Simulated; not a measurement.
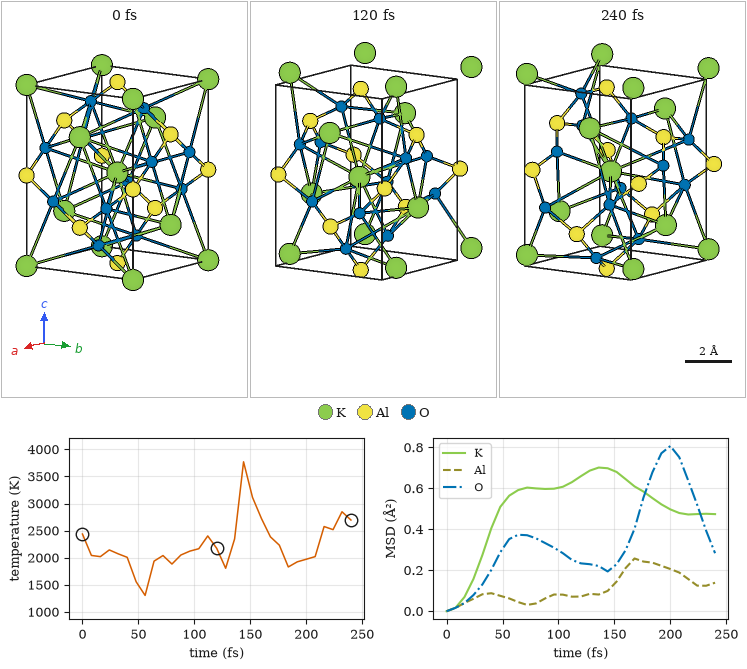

Molecular dynamics of a 16-atom cell of KAlO₂ (set up in Fd-3m), 240 fs long. Frames and the history of the run. The picture is a ball-and-stick view of the simulation cell, seen from a free direction. Bonds to atoms that aren't drawn are left out.

All numbers below come from an electronic-structure code, DFT PBE, scalar-relativistic, plane waves, PAW. Run with plane-wave cutoff 420 eV; k-point mesh 2 × 2 × 2; Fermi-Dirac smearing 0.224 eV; volume 1.1 times that of the reference crystal; Langevin thermostat (NVT); set temperature 2600 K; time step 8 fs; friction 0.005 per fs.

Input
```yaml
crystal:
  lattice:
    - [-4.0428734582, 0.0, 4.0428734582]
    - [-4.0428734582, 0.0, -4.0428734582]
    - [0.0, -8.0857469164, 0.0]
  atoms:
    - { symbol: K, position: [0.5, 0.5, 0.5] }
    - { symbol: K, position: [0.0, 0.0, 0.0] }
    - { symbol: K, position: [0.5, 0.0, 0.25] }
    - { symbol: K, position: [0.0, 0.5, 0.75] }
    - { symbol: Al, position: [0.5, 0.0, 0.75] }
    - { symbol: Al, position: [0.0, 0.5, 0.25] }
    - { symbol: Al, position: [0.5, 0.5, 0.0] }
    - { symbol: Al, position: [0.0, 0.0, 0.5] }
    - { symbol: O, position: [0.5, 0.25, 0.875] }
    - { symbol: O, position: [0.0, 0.75, 0.375] }
    - { symbol: O, position: [0.25, 0.5, 0.125] }
    - { symbol: O, position: [0.75, 0.0, 0.625] }
    - { symbol: O, position: [0.75, 0.5, 0.125] }
    - { symbol: O, position: [0.25, 0.0, 0.625] }
    - { symbol: O, position: [0.5, 0.75, 0.875] }
    - { symbol: O, position: [0.0, 0.25, 0.375] }
basis:
  ecutwfc: 420
kpoints:
  mp_grid: { grid: [2, 2, 2], shift: [0.5, 0.5, 0.5] }
hamiltonian:
  xc: pbe
scf:
  occupations: { method: fermi_dirac, width: 0.2241 }
  lower_state_search: "off"
  convergence: { dr2_threshold: 1.0e-07 }
output:
  forces: true
  stress: true
md:
  timestep: 8.0
  n_steps: 30
  ensemble: nvt_langevin
  temperature: 2600.0
  initial_velocities: maxwell_boltzmann
  seed: 2092
  friction: 0.005
```

Run as
```bash
dft run input.yaml --threads 4 --pin off --max-ram 5120MiB --backend cpu --events-out ev --progress --plain --runs-dir out
```

What happens in this trajectory?

Answer. The mean temperature in the second half is 2434 K (standard deviation 508 K). The potential energy in the second half lies on average 337 meV per atom above the first frame. The mean pressure there is 0.5 GPa. Root-mean-square distances from the starting positions over the second half, with the common drift of all atoms taken out: K 0.76 Å, O 0.67 Å, Al 0.40 Å. Against the typical shortest distance between atoms in the first frame, about 1.8 Å these are large excursions, but over 240 fs one can't yet tell strong vibration from the start of diffusion. The time step of 8 fs is long for the fastest vibrations here (lightest element oxygen).

Run time: the PBE dynamics run behind this (16 atoms in its input) took 2.2 min of wall time on 4 threads (processor not recorded). The program was a development build.
